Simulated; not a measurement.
Read the following structure.

```xyz
3
Lattice="4.2843 0.0000 0.0000 -2.1421 3.7103 0.0000 0.0000 0.0000 6.6097" Properties=species:S:1:pos:R:3 pbc="T T T"
Bi    0.0000    0.0000    0.0471
Te    0.0000    2.4735    1.7810
Br    2.1421    1.2368    4.7816
```

> Say what kind of structure these coordinates give.

Chemical formula BiTeBr. The atoms follow space group P3m1 (No. 156); the Bravais lattice is primitive hexagonal. Counting shared atoms by their share gives 1 Bi, 1 Te, 1 Br, or 3 atoms. Bi bonds to three Te and three Br in an octahedral arrangement (3.02 Å to Te, 3.10 Å to Br). About every Te there are three Bi in a trigonal pyramidal arrangement at 3.02 Å. Each Br has three Bi in a trigonal pyramidal arrangement at 3.10 Å. The contacts within bonding distance build BiTeBr layers parallel to (001).

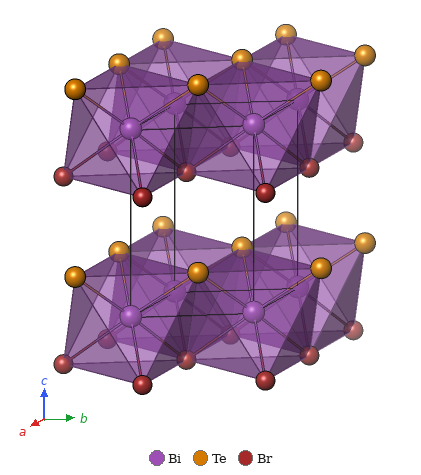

View slightly off an axis, drawn as a polyhedral model. The conventional unit cell is drawn as a box. Some atoms of the next cells are drawn as well. Colours: bismuth purple, tellurium orange, bromine red.

The structure was taken from a structure listed in the Materials Project. Earlier steps of the study may have refined or changed the cell and positions. The program was used for an electronic-structure calculation on it.

The run behind this (3 atoms in its input) took 69 s of wall time on 2 threads of Intel Xeon Platinum 8488C (Sapphire Rapids), with a peak memory of 0.89 GiB. Launch command: `dft run input.yaml --threads 2 --pin off --max-ram 3686MiB --backend cpu --events-out ev --progress --plain --runs-dir out`. The host was shared with other jobs. The program was a development build.
